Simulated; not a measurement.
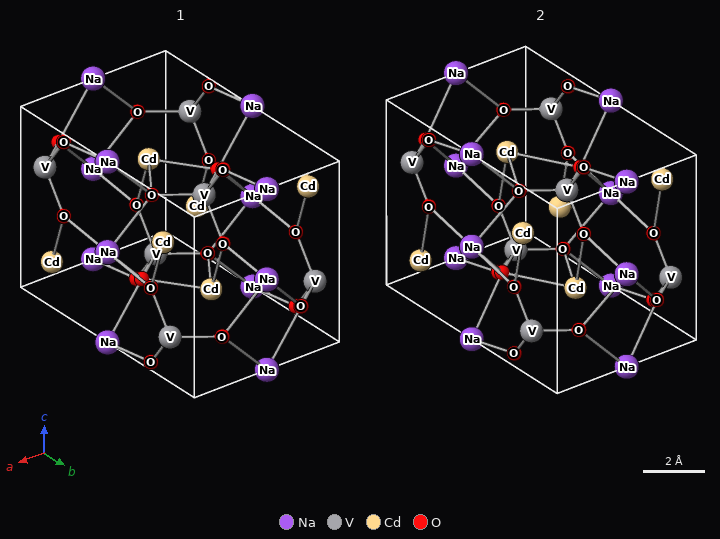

Two geometries of a crystal of NaVCdO$_{4}$ (set up in Cmcm) (coarse preliminary run), drawn at one scale. One is the start of a relaxation, the other its converged end. Style: ball-and-stick. Shown: the conventional cell (2 times the calculation's cell), from a free direction. Lengths and directions refer to the drawn axes.

The calculation used DFT PBE+U+D3(BJ), scalar-relativistic, plane waves, PAW. Set-up: plane-wave cutoff 420 eV; k-point mesh 4 × 4 × 4; occupations gaussian; smearing width 0.1 eV; U V 3.25 eV; no spin polarisation; cell and atoms relaxed; force threshold 0.05 eV/Å; at most 70 steps.

Q: Which one is relaxed?

A: Structure 1 is the relaxed one. The energy falls by 425 meV per atom in 4 accepted moves (5 points after the start). The largest force component goes from 8.7 to 0.05 eV/Å. The pressure goes from 28.89 to 0.30 GPa. The SCF was repeated once at an unchanged geometry on a basis and grid sized afresh for the cell, which shifted the energy by 2.7 meV per atom at most. The largest moves relative to the cell, 0.20 Å, are those of O atoms. By element the largest moves are O 0.20 Å, Cd 0.18 Å, V 0.09 Å. Na stays in place. The drawn cell changes as follows: a 5.788 → 6.031 Å (+4.2 %), b 9.125 → 9.291 Å (+1.8 %), c 6.990 → 6.826 Å (−2.3 %); the volume changes by +3.6 %. Some distances before and after: Cd–O 2.613 → 2.378 Å, O–V 1.554 → 1.730 Å, Cd–O 2.283 → 2.113 Å, O–V 1.567 → 1.721 Å. Bond angles that change, for instance: O–Cd–O 156.9° → 144.5°, O–Cd–O 58.3° → 70.6°, Na–O–Cd 89.4° → 100.2°. The space group stays Cmcm (No. 63).

Run time: the PBE+U+D3(BJ) cell relaxation behind this (14 atoms in its input) took 64 s of wall time on 2 threads of Arm Neoverse V2, with a peak memory of 0.83 GiB. The command was `dft run input.yaml --threads 2 --pin off --max-ram 5120MiB --backend cpu --events-out ev --progress --plain --runs-dir out`. The host was shared with other jobs. The program was a development build.
